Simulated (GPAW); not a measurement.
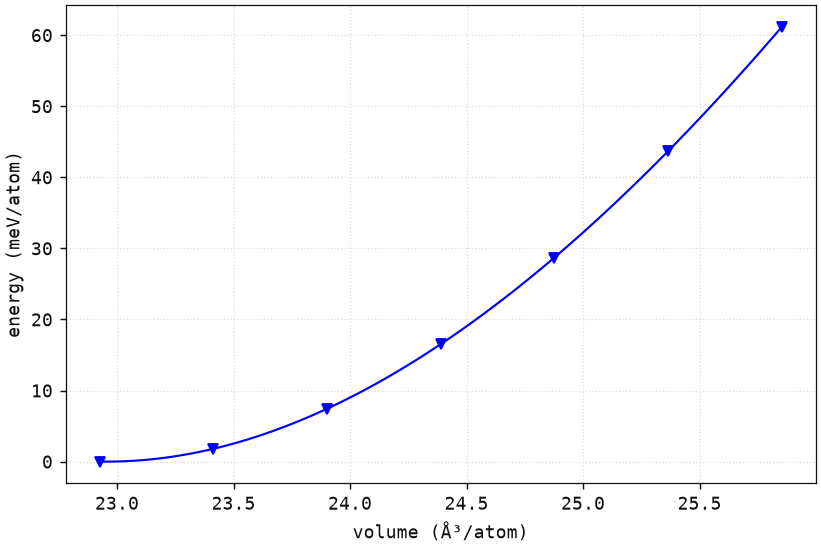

Plotted: energy against volume.

Method: PAW DFT in plane waves, on a grid or in atomic orbitals, no spin polarisation; energies at scaled volumes of the given cell, shape and fractions fixed, counted from the fit's minimum, third-order Birch-Murnaghan fit (GPAW 26.7.0). Level: LDA.

> For which of these solids was it computed?
A. Ge₂Mo, I4/mmm (No. 139)
B. Sb, R-3m (No. 166)
C. SnS, Fm-3m (No. 225)

C, SnS: energy from 0.01 meV/atom to 61.14 meV/atom, V0 22.96 Å³/atom, B0 65.6 GPa. The others give: Sb, energy from 0.12 meV/atom to 36.03 meV/atom, V0 29.46 Å³/atom, B0 59.8 GPa; Ge₂Mo, energy from 0.39 meV/atom to 68.74 meV/atom, V0 14.54 Å³/atom, B0 193 GPa.

For Ge₂Mo, limits of the calculation: the atomic fractions, and in a volume scan the shape, are frozen while scaling, which makes layered, chain and framework solids too stiff.

For Sb, limits of the calculation: the atomic fractions, and in a volume scan the shape, are frozen while scaling, which makes layered, chain and framework solids too stiff.

For SnS, limits of the calculation: the fit and the printed pressures may not fully agree, or the minimum may lie near the end of the range.

Cost: 3 timed runs behind this (LDA equation of state; inputs of 2 to 3 atoms) took 2 to 4.1 min of wall time each, on one thread of Arm Neoverse V1 or Arm Neoverse V2. The hosts were shared with other jobs.
